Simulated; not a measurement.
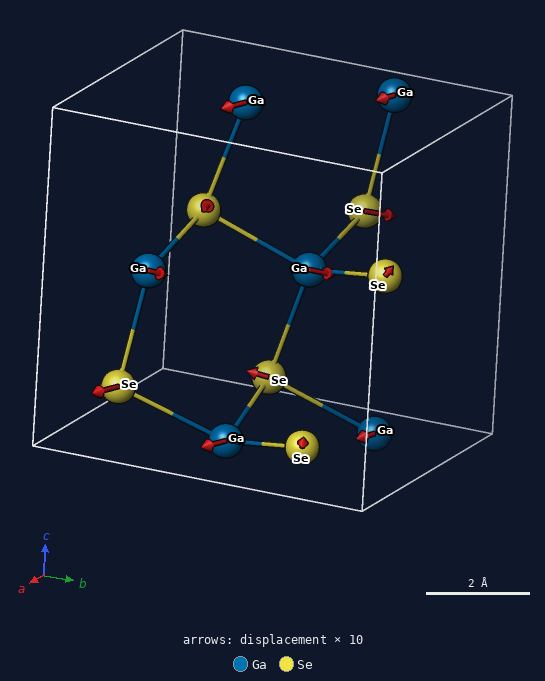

This is a relaxation of solid Ga2Se3 (set up in Cc). The starting structure is drawn; red arrows show the displacements, magnified 10 times.

The picture is a ball-and-stick view of the cell of the calculation, seen slightly off an axis.

Computed with DFT, PBE, plane-wave PAW, default files, scalar-relativistic. Set-up: plane-wave cutoff 420 eV; k-point mesh 8 × 8 × 7; occupations fermi dirac; smearing width 0.02 eV; no spin polarisation; atoms relaxed in a fixed cell; force threshold 0.02 eV/Å; at most 60 steps.

Q: What did the optimiser do to the structure, and how much energy did it gain?

A: After 3 geometry steps the energy has fallen by 5.3 meV per atom. The largest force component goes from 0.41 to 0.011 eV/Å. The largest moves, 0.078 Å, are those of Se atoms. By element the largest moves are Se 0.078 Å, Ga 0.069 Å. The cell stays as it was. Some distances before and after: Ga–Se 2.315 → 2.363 Å, Ga–Se 2.421 → 2.467 Å, Ga–Se 2.339 → 2.353 Å, Ga–Se 2.453 → 2.465 Å. Among the angles between lasting bonds that change: Se–Ga–Se 108.1° → 111.0°, Se–Ga–Se 103.1° → 100.5°, Ga–Se–Ga 106.7° → 104.1°. The space group stays Cc (No. 9).

Time and hardware: the run behind this (10 atoms in its input) took 2.3 min on 4 threads of AMD EPYC 9R14 (Zen 4), with a peak memory of 2.5 GiB. Command: `dft run input.yaml --threads 4 --pin off --max-ram 8192MiB --backend cpu --events-out ev --progress --plain --runs-dir out`. The host was shared, and the program was a development build.
